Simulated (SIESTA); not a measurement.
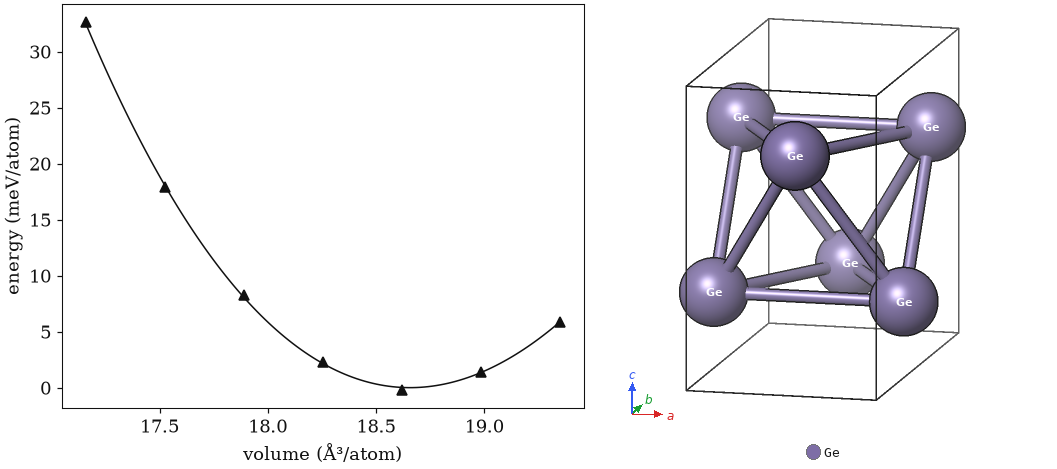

The plot gives the computed energy against volume for Ge, space group Cmcm (No. 63). The conventional cell is drawn beside the plot.

Starting cell:
```cif
data_structure
_symmetry_space_group_name_H-M 'P 1'
_symmetry_Int_Tables_number 1
_cell_length_a 2.9911
_cell_length_b 2.9911
_cell_length_c 4.7276
_cell_angle_alpha 90.000
_cell_angle_beta 90.000
_cell_angle_gamma 120.332
_cell_volume 36.51
loop_
_atom_site_label
_atom_site_type_symbol
_atom_site_fract_x
_atom_site_fract_y
_atom_site_fract_z
_atom_site_occupancy
Ge1 Ge 0.33345 0.66655 0.25000 1
Ge2 Ge 0.66655 0.33345 0.75000 1
```

Method: DFT in numerical atomic orbitals with pseudopotentials, no spin polarisation; energies at scaled volumes of the given cell, shape and fractions fixed, counted from the fit's minimum, third-order Birch-Murnaghan fit (SIESTA 5.4.2). Level: PBEsol.

- k mesh: 10×10×6
- occupations: Fermi–Dirac
- smearing width: 0.05 eV
- potentials: PseudoDojo 0.4 standard, converted to PSML, two zetas on semicore shells
- program settings: basis DZP, mesh cutoff 800 Ry

From this curve and the settings, what does the calculation give for the pressure at the same points?

The pressure falls from 7.69 GPa at volume 17.16 Å³/atom to −2.42 GPa at 19.35 Å³/atom, and changes sign near 18.66 Å³/atom.

```json
{"volume (Å³/atom)": "17.16", "pressure (GPa)": "7.69"}
{"volume (Å³/atom)": "17.52", "pressure (GPa)": "5.24"}
{"volume (Å³/atom)": "17.89", "pressure (GPa)": "3.38"}
{"volume (Å³/atom)": "18.25", "pressure (GPa)": "1.95"}
{"volume (Å³/atom)": "18.62", "pressure (GPa)": "0.16"}
{"volume (Å³/atom)": "18.98", "pressure (GPa)": "-1.42"}
{"volume (Å³/atom)": "19.35", "pressure (GPa)": "-2.42"}
```

Limits of the calculation: mulliken charges mean little with such far-reaching orbitals; the atomic fractions, and in a volume scan the shape, are frozen while scaling, which makes layered, chain and framework solids too stiff.

The PBEsol equation of state behind this (2 atoms in its input) took 8.7 min (wall time) on one thread of Arm Neoverse V1. The host was shared, so the time is rough.
